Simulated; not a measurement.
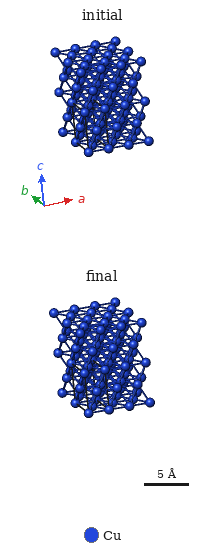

The structure of a crystal of Cu (set up in R-3m) before (top) and after (bottom) a relaxation, at one scale.

A ball-and-stick model of the reduced cell, repeated 3 × 2 × 2 with one cell outlined, seen slightly off an axis. Lengths and directions refer to the drawn axes.

Case: film's bulk on the substrate's plane, third vector and atoms relaxed.

These are results of an electronic-structure code, DFT PBE, scalar-relativistic, plane waves, PAW, not measurements.

The input:
```yaml
crystal:
  lattice:
    - [5.4100282311, 0.0, 0.0]
    - [-2.7050141156, 4.6852218833, 0.0]
    - [-1.3525070578, 0.7808703139, 1.9676427237]
  atoms:
    - { symbol: Cu, position: [0.0, 0.5, 0.0] }
    - { symbol: Cu, position: [0.5, 0.5, 0.0] }
    - { symbol: Cu, position: [0.0, 0.0, 0.0] }
    - { symbol: Cu, position: [0.5, 0.0, 0.0] }
basis:
  ecutwfc: 420
kpoints:
  mp_grid: { grid: [9, 9, 17] }
hamiltonian:
  xc: pbe
scf:
  occupations: { method: gaussian, width: 0.1 }
output:
  forces: true
  stress: true
  eigenvalues: true
relax:
  adjacent_minimum: "off"
  f_tol: 0.01
  max_steps: 50
  cell: { fix: [a, b, gamma], stress_tol: 0.1 }
```

Command:
```bash
dft run input.yaml --threads 8 --pin off --max-ram 20480MiB --backend cpu --events-out ev --progress --plain --runs-dir out
```

> What changed between the two?

The atoms keep their places relative to the cell (all moves are under 0.005 Å). The volume changes by +2.3 %, with a 2.512 → 2.551 Å (+1.5 %), b = c 4.577 → 4.593 Å (+0.4 %), α 72.5° → 72.2°, β 85.0° → 85.9°, γ 85.0° → 85.9°. Some distances before and after: Cu1–Cu1 2.512 → 2.551 Å. The space group, which depends on the tolerance, stays R-3m (No. 166). After 3 accepted moves (4 points after the start) the energy has fallen by 4.7 meV per atom. All forces vanish by symmetry, so only the cell relaxes. The pressure goes from −3.68 to −6.77 GPa. The SCF was repeated once at an unchanged geometry on a basis and grid sized afresh for the cell, which shifted the energy by 0.2 meV per atom at most.

Run time: a run of the PBE cell relaxation behind this (4 atoms in its input) took 32 s of wall time on 8 threads of Arm Neoverse V1, with a peak memory of 0.96 GiB. The host was shared, so the time is rough. The program was a development build.
